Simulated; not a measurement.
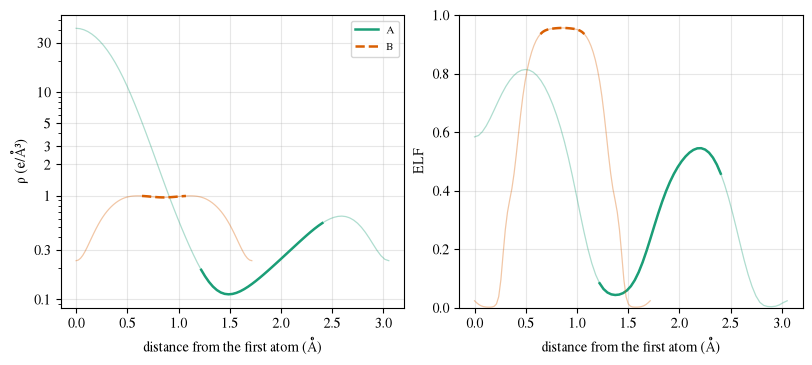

The picture shows: YbB$_{6}$. Valence charge density (pseudo) and ELF along straight lines between neighbouring atoms. Thin, pale parts lie inside the atomic spheres.

Space group Pm-3m; not relaxed (largest force 1.6 eV/Å); no Hubbard U on the f states and no spin–orbit coupling; the program warned that a starting moment wasn't kept; spin-polarised.

Level of theory: Kohn-Sham DFT of a periodic cell, r2SCAN, built-in PAW.

The density is the valence pseudo-density of a PAW calculation; it isn't the true density close to the nuclei.

Question: Which curve belongs to which contact (B–B and Yb–B)? The first atom named is at distance zero.

Answer: Curve A: Yb–B (3.05 Å): the density is about 0.11 e/Å³ at the midpoint; the ELF peaks at about 0.55 in the valence shell of B, 0.8 Å from its nucleus, and drops to about 0.05 between the two atoms (no localised pair shows between them). Curve B: B–B (1.72 Å): ρ is about 0.96 e/Å³ halfway; the ELF peaks at about 0.95 between the atoms.

Run time: the r2SCAN band structure behind this (7 atoms in its input) took 13 s of wall time on 4 threads of Arm Neoverse V1, with a peak memory of 0.57 GiB. Command: `dft run input.yaml --threads 4 --pin off --max-ram 11264MiB --backend cpu --events-out ev --progress --plain --runs-dir out`. The host was shared, and the program was a development build.
